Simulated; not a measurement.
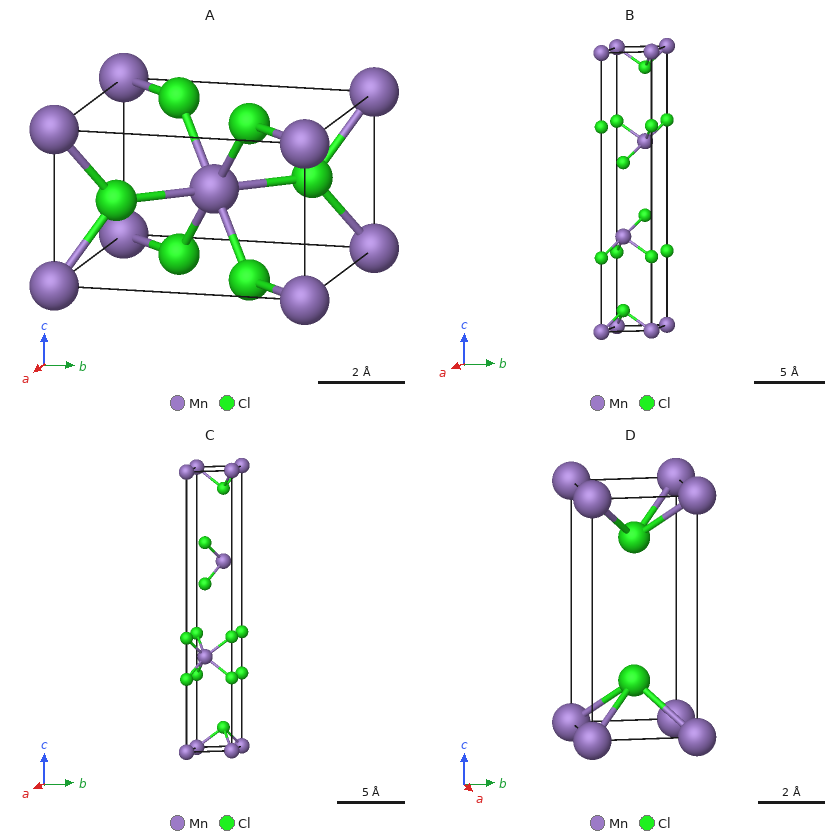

Four structures of MnCl₂, each relaxed to rest (conventional cells in solid outline, small ones repeated, each panel with its own scale). Method: DFT PBE, scalar-relativistic, plane waves, PAW, with collinear spins.

Name the structure in each panel.

A: rutile, P4_2/mnm; B: cadmium chloride (CdCl₂) type, R-3m; C: 9 atoms a cell on a rhombohedral (trigonal R) lattice, R3m; D: 3 atoms a cell on a primitive tetragonal lattice, P4/mmm.

Rank them by energy, lowest first.

B, then A (+43 meV/atom), C (+138 meV/atom) and D (+377 meV/atom), energies at zero smearing.

Collect the results in a table.

| panel | structure | E − E(lowest) (meV/atom) | volume (Å³/atom) | gap (eV) |
| --- | --- | --- | --- | --- |
| B | R-3m | 0 | 27.0 | 1.80 |
| A | P4_2/mnm | 43 | 23.3 | 1.40 |
| C | R3m | 138 | 25.7 | 1.71 |
| D | P4/mmm | 377 | 26.1 | 0.92 |

Some of these may be structure types tried for this composition rather than known phases, and the most stable form need not be among them. Gaps are taken on the k-mesh, the band path or extra points of each run.

Timing: 4 timed runs behind this (inputs of 3 to 6 atoms) took 75 s to 11 min of wall time each, on one thread of Arm Neoverse V1 or Intel Xeon Platinum 8259CL (Skylake/Cascade Lake), where recorded. Some hosts were shared, and the program was a development build.
